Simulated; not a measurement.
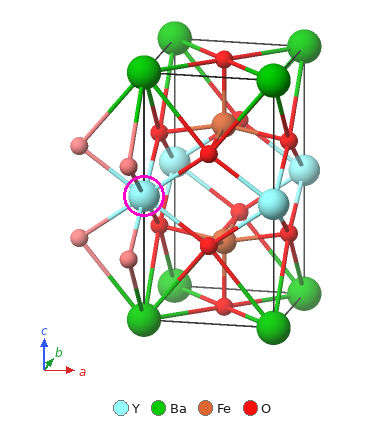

A ball-and-stick picture of a crystal structure, seen slightly off an axis. The parallelepiped is the unit cell. The neighbours of the ringed atom that lie outside the box are added in fainter colours.

Cell parameters: a = 3.911 Å, b = 3.897 Å, c = 7.529 Å, α = 90.00°, β = 90.00°, γ = 90.00°.

Question: Count the atoms and give the formula.

Answer: BaYFe₂O₅. The cell holds 1 Ba, 1 Y, 2 Fe, 5 O, counting shared atoms by their share.

Question: What sits at the ringed site, and what is around it?

Answer: It is the only yttrium atom in the cell, bonded to eight O in a cubic arrangement at about 2.4 Å.

Question: Which atoms are bonded to Fe?

Answer: Five O in a distorted square pyramidal arrangement at about 2.0 Å.

Question: What is the topology of the bonding, in broad terms?

Answer: The bonds build a three-dimensional framework.

Where the cell comes from: a structure as deposited in the Crystallography Open Database, scaled to 98.5 % of the listed volume. No relaxation was applied. It went into a calculation with the program.

Run time: the run behind this (9 atoms in its input) took 74 s of wall time on 2 threads (processor not recorded). The program was a development build.
